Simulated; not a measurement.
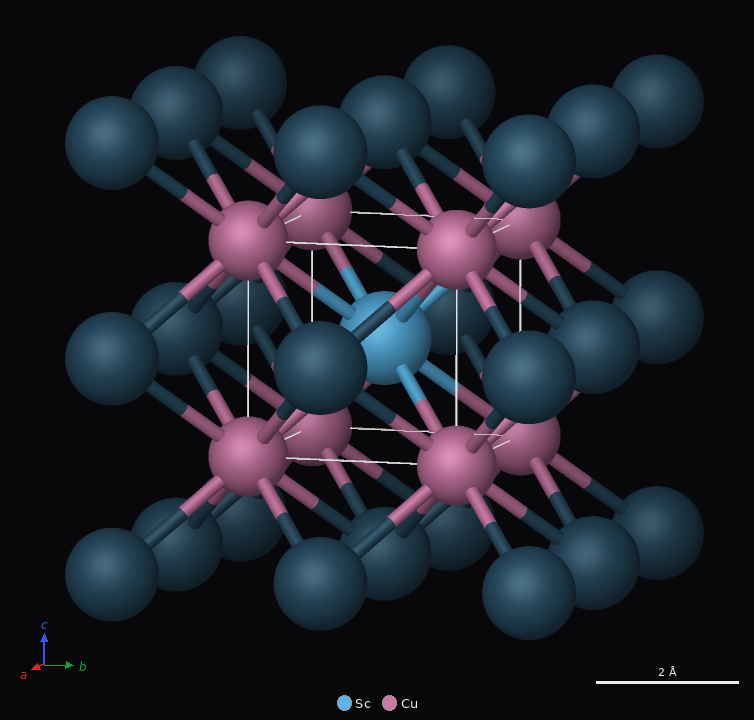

The crystal in a ball-and-stick representation, seen slightly off an axis. The simulation cell is drawn as a box. The bonded neighbours beyond the faces are included, in fainter colours.

Setup: DFT, PAW plane waves, r2SCAN; an energy cutoff of 500 eV, a 10×10×10 k-point grid, Fermi-Dirac smearing of 0.1 eV, no spin polarisation. The pressure of the cell is 20 GPa.

Q: How are the electrons shared out in a Bader analysis?

A: Sc +1.44 e; Cu -1.44 e.

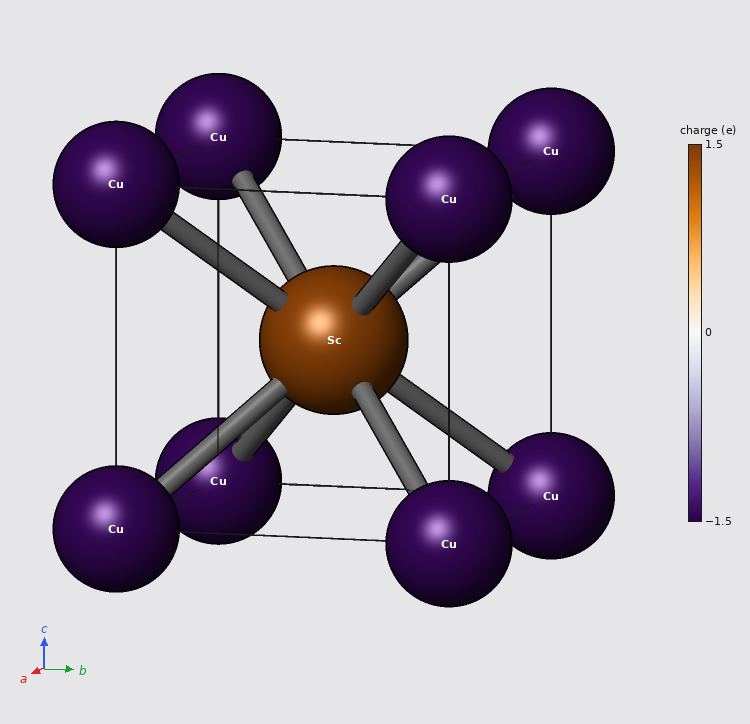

The atoms coloured by those charges.

The model was built from a structure as deposited in the Crystallography Open Database, scaled to 100.2 % of the listed volume. It was relaxed with DFT, PAW plane waves, r2SCAN.

At this level of theory the cell isn't at rest (compressed, at 20 GPa), so its distances can differ from those at equilibrium, the more so the softer the solid.

The run behind this (2 atoms in its input) took 22 s on 2 threads of Arm Neoverse V2. The command was `dft run input.yaml --threads 2 --pin off --max-ram 3584MiB --backend cpu --events-out ev --progress --plain --runs-dir out`. The host was shared, so the time is rough. The program was a development build.
